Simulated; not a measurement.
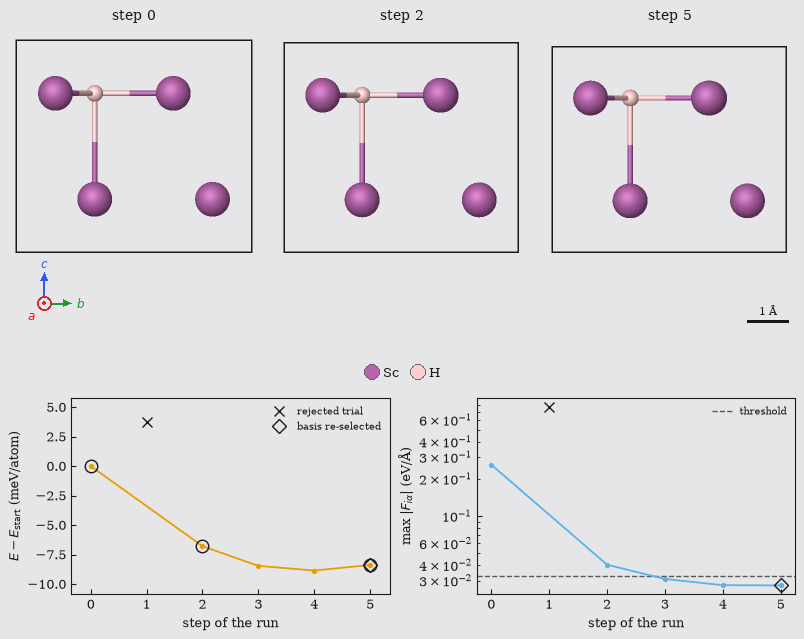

Frames of a relaxation of crystalline Sc8H (set up in P-6m2) (coarse preliminary run), marked on the history of the run. A ball-and-stick model of the cell of the calculation, seen along the a axis.

Case: 1 H put on empty site 2 of 4 host cells, relaxed.

Computed with DFT r2SCAN, scalar-relativistic, plane waves, PAW.

Input file:
```yaml
crystal:
  lattice:
    - [6.7595591677, 0.0, 0.0]
    - [-3.3797795839, 5.8539499576, 0.0]
    - [0.0, 0.0, 5.2641088105]
  atoms:
    - { symbol: Sc, position: [0.1666666667, 0.3333333333, 0.25] }
    - { symbol: Sc, position: [0.1666666667, 0.8333333333, 0.25] }
    - { symbol: Sc, position: [0.6666666667, 0.3333333333, 0.25] }
    - { symbol: Sc, position: [0.6666666667, 0.8333333333, 0.25] }
    - { symbol: Sc, position: [0.3333333333, 0.1666666667, 0.75] }
    - { symbol: Sc, position: [0.3333333333, 0.6666666667, 0.75] }
    - { symbol: Sc, position: [0.8333333333, 0.1666666667, 0.75] }
    - { symbol: Sc, position: [0.8333333333, 0.6666666667, 0.75] }
    - { symbol: H, position: [0.1666666667, 0.3333333333, 0.75] }
basis:
  ecutwfc: 500
kpoints:
  mp_grid: { grid: [3, 3, 4] }
hamiltonian:
  xc: r2scan
scf:
  occupations: { method: gaussian, width: 0.1 }
output:
  forces: true
  stress: true
  eigenvalues: true
relax:
  adjacent_minimum: "off"
  f_tol: 0.0325
  max_steps: 70
  cell: { stress_tol: 0.24 }
```

Command:
```bash
dft run input.yaml --threads 2 --pin off --max-ram 5120MiB --backend cpu --events-out ev --progress --plain --runs-dir out
```

Q: What happens along the run?

A: After 3 accepted moves (5 points after the start) the energy has fallen by 8.4 meV per atom. Largest force component: 0.26 eV/Å at the start, 0.027 eV/Å at the end. Pressure: −1.95 GPa at the start and 0.01 GPa at the end. The line search rejected the trial step at point 1 of the run, counted from 0. The SCF was repeated once at an unchanged geometry on a basis and grid sized afresh for the cell, which shifted the energy by 0.5 meV per atom at most. The largest moves relative to the cell, 0.033 Å, are those of Sc5, Sc6 and Sc7. Sc6 goes along [1 2 0]. H stays in place. The drawn cell changes as follows: a = b 6.760 → 6.720 Å (−0.6 %), c 5.264 → 5.107 Å (−3.0 %); the volume changes by −4.1 %. Near-neighbour distances that change, for instance: Sc2–Sc5 3.276 → 3.195 Å, Sc1–H9 2.632 → 2.554 Å, Sc5–Sc6 3.380 → 3.303 Å, Sc2–Sc8 3.276 → 3.211 Å. The space group stays P-6m2 (No. 187). Energy changes below include the shifts from bases selected anew. From step 0 to 2: Sc atoms move most (0.02 Å), volume −2.5 %, energy −6.8 meV per atom. From step 2 to 5: volume −1.7 %, energy −1.6 meV per atom.

Cost: the r2SCAN cell relaxation behind this (9 atoms in its input) took 71 s of wall time on 2 threads of Arm Neoverse V1, with a peak memory of 0.84 GiB. The machine was shared with other jobs. The program was a development build.
